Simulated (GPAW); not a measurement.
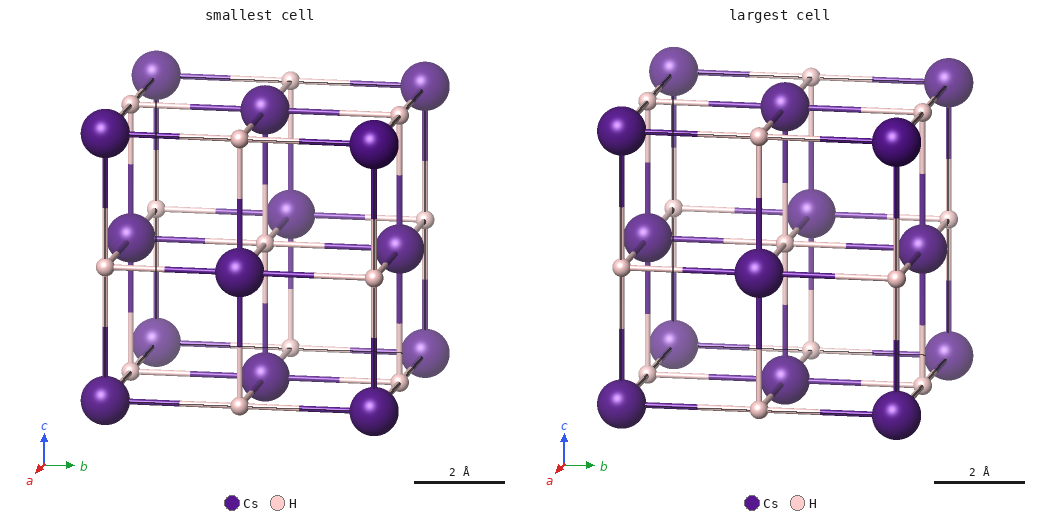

CsH, rock salt (NaCl type), space group Fm-3m (No. 225), relaxed (cell and atoms, zero pressure) with five choices of dispersion term on top of PBEsol; the smallest and the largest of the relaxed conventional cells are drawn to one scale (sticks follow a distance rule). The start was a structure as deposited in the Crystallography Open Database.

Alike in all runs: GPAW 26.7.0; functional PBEsol; potentials PAW data sets generated in the run's folder for this functional; cutoff 600 eV; k mesh 7 × 7 × 7 on the run's cell of 2 atoms; occupations fermi-dirac, width 0.05 eV; no spin polarisation; no spin-orbit coupling.

| level | volume (Å³/atom) | a (Å) | gap (eV) |
| --- | --- | --- | --- |
| none | 30.58 | 6.254 | 2.34 |
| D3 | 29.32 | 6.167 | 2.28 |
| D3(BJ)-ATM | 28.70 | 6.124 | 2.25 |
| D3(BJ) | 28.59 | 6.115 | 2.24 |
| D4 | ? | ? | ? |

> Fill in the row of D4.

Volume 28.95 Å³/atom; a 6.141 Å; gap 2.26 eV. That is between D3(BJ)-ATM and D3 in volume.

> Order the levels by the relaxed volume, smallest first.

D3(BJ) (28.59 Å³/atom), D3(BJ)-ATM (28.70 Å³/atom), D4 (28.95 Å³/atom), D3 (29.32 Å³/atom), none (30.58 Å³/atom). Rows within a few tenths of a per cent can't be told apart.

Gaps are the least found on the k-mesh, which misses some points of high symmetry; where the band edges lie there, the true gap is smaller, at times by an eV.

Caveat: later steps reuse the first step's grids; the relaxed volumes lie -12 to -6 % from the starting cell; semilocal functionals give gaps below the measured ones.

Timing: 5 timed runs behind this (inputs of 2 atoms) took 35 to 77 s of wall time each (median 45 s), on one thread of Arm Neoverse V1. For example: PBEsol cell relaxation, 35 s; PBEsol+D3 cell relaxation, 35 s; PBEsol+D3(BJ) cell relaxation, 45 s; PBEsol+D4 cell relaxation, 77 s. This isn't a like-for-like benchmark. The hosts were shared, so the times are rough.
